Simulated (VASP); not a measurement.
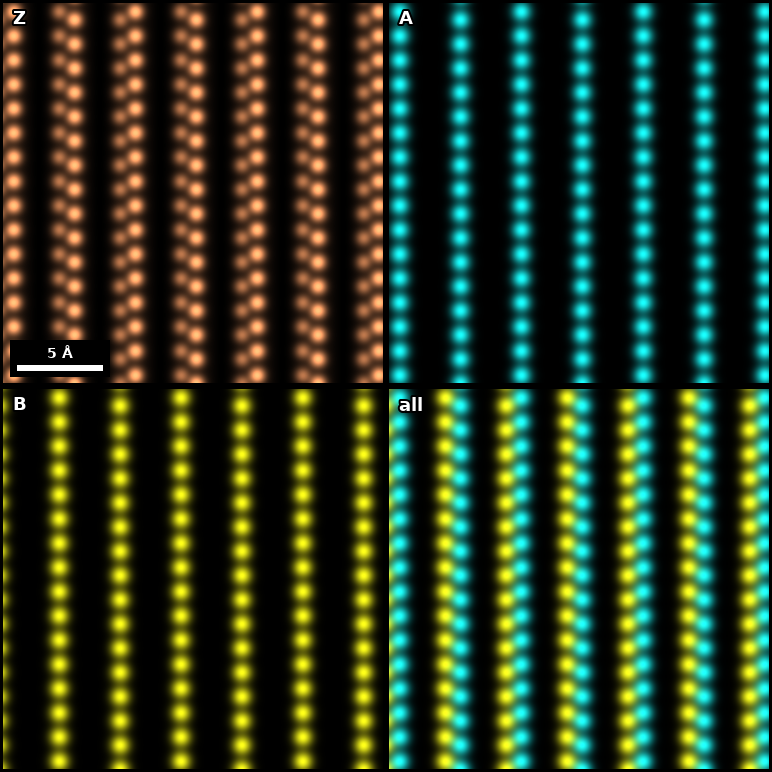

InAs (P6_3mc, No. 186) along [310]. Panel Z: Simulated incoherent Z contrast: every atom adds Z^1.7 spread by a probe of 0.68 Å full width; channelling and multiple scattering are left out. The probe carries 25 % of its weight in a tail 2.5 times as wide. The display is stretched by a gamma of 0.8; percentages refer to the linear signal. The other panels are simulated element maps (the number of atoms of one element along the beam, blurred by 0.9 Å; each on its own scale, no channelling); the last overlays them. Structure used: a cell listed in the Materials Project, as set up for an electronic-structure calculation.

```
In As
1.0
     4.31140    0.00000    0.00000
    -2.15570    3.73378    0.00000
     0.00000    0.00000    7.08879
In As
2 2
Direct
  0.33333 0.66667 0.00059
  0.66667 0.33333 0.50059
  0.33333 0.66667 0.37491
  0.66667 0.33333 0.87491
```

> Which element does each lettered map show?

A: In, B: As. The projected cell (1.41 × 7.09 Å, 90°) holds 4 columns: 2 of In and 2 of As. No column is shared by two of the mapped elements.

Cost: the PBE single point behind this (4 atoms in its input) took 60 s (wall time) on one MPI rank of Intel Xeon Platinum 8559C (Emerald Rapids). Command: `mpirun -np 1 vasp_std > vasp.out`. The host was shared with other jobs, which can slow a run.
